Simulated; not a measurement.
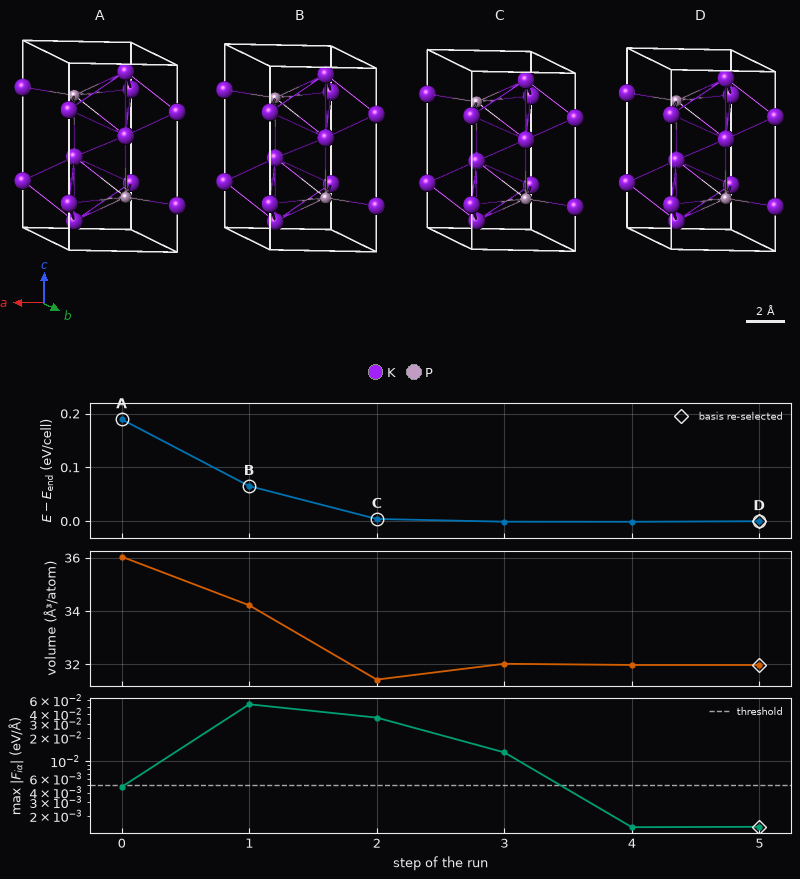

Frames of a relaxation of solid K₃P (built on the database structure type), marked on the history of the run. The picture is a ball-and-stick view of the cell of the calculation, seen from a free direction.

The calculation used DFT, LDA, plane waves, PAW.

Input file:
```yaml
crystal:
  lattice:
    - [5.7289134733, 0.0, 0.0]
    - [-2.8644567366, 4.9613846039, 0.0]
    - [0.0, 0.0, 10.1444373297]
  atoms:
    - { symbol: K, position: [0.3333333333, 0.6666666667, 0.5783915881] }
    - { symbol: K, position: [0.6666666667, 0.3333333333, 0.0783915881] }
    - { symbol: K, position: [0.6666666667, 0.3333333333, 0.4216084119] }
    - { symbol: K, position: [0.3333333333, 0.6666666667, 0.9216084119] }
    - { symbol: K, position: [0.0, 0.0, 0.75] }
    - { symbol: K, position: [0.0, 0.0, 0.25] }
    - { symbol: P, position: [0.6666666667, 0.3333333333, 0.75] }
    - { symbol: P, position: [0.3333333333, 0.6666666667, 0.25] }
kpoints:
  mp_grid: { grid: [6, 6, 2] }
hamiltonian:
  xc: lda
scf:
  occupations: { method: fermi_dirac, width: 0.02 }
relax:
  f_tol: 0.005
  cell: {}
```

Launched with:
```bash
dft run input.yaml --threads 2 --pin off --max-ram 29491MiB --backend cpu --events-out ev --progress --plain --runs-dir out
```

Describe the path.

The largest moves relative to the cell, 0.027 Å, are those of K1, K2, K3 and K4. K4 goes along −c. P stays in place. Cell: a = b 5.729 → 5.508 Å (−3.9 %), c 10.144 → 9.738 Å (−4.0 %). Volume −11.3 %. Some distances before and after: K1–K4 3.482 → 3.289 Å, K1–P7 3.738 → 3.580 Å, K1–K5 3.738 → 3.580 Å, K5–P7 3.308 → 3.180 Å. The space group stays P6_3/mmc (No. 194). Over 4 accepted moves (5 points after the start) the energy falls by 0.189 eV per cell of the calculation. The largest force component goes from 0.0047 to 0.0015 eV/Å. The pressure goes from −1.67 to −0.01 GPa. The SCF was repeated once at an unchanged geometry on a basis and grid sized afresh for the cell, which shifted the energy by 1.0 meV per cell of the calculation at most. Cost: 14 s on 2 threads of AMD EPYC 7R13 Processor (Zen 3) (shared host), peak memory 0.68 GiB. Energy changes below include the shifts from bases selected anew. From step 0 to 1: volume −5.1 %, energy −0.124 eV per cell of the calculation. From step 1 to 2: K atoms move most (0.05 Å), volume −8.1 %, energy −61.2 meV per cell of the calculation. From step 2 to 5: volume +1.7 %, energy −4.2 meV per cell of the calculation.

```
step  E − E(0), meV/atom  largest force component, eV/Å  pressure, GPa  volume, Å³/atom                      note
   0                0.00                         0.0047          -1.67           36.042                          
   1              -15.50                         0.0536          -1.02           34.219                          
   2              -23.14                         0.0363           0.30           31.431                          
   3              -23.77                         0.0130          -0.02           32.025                          
   4              -23.79                         0.0014           0.00           31.980                          
   5              -23.66                         0.0015          -0.01           31.980  same geometry, new basis
```
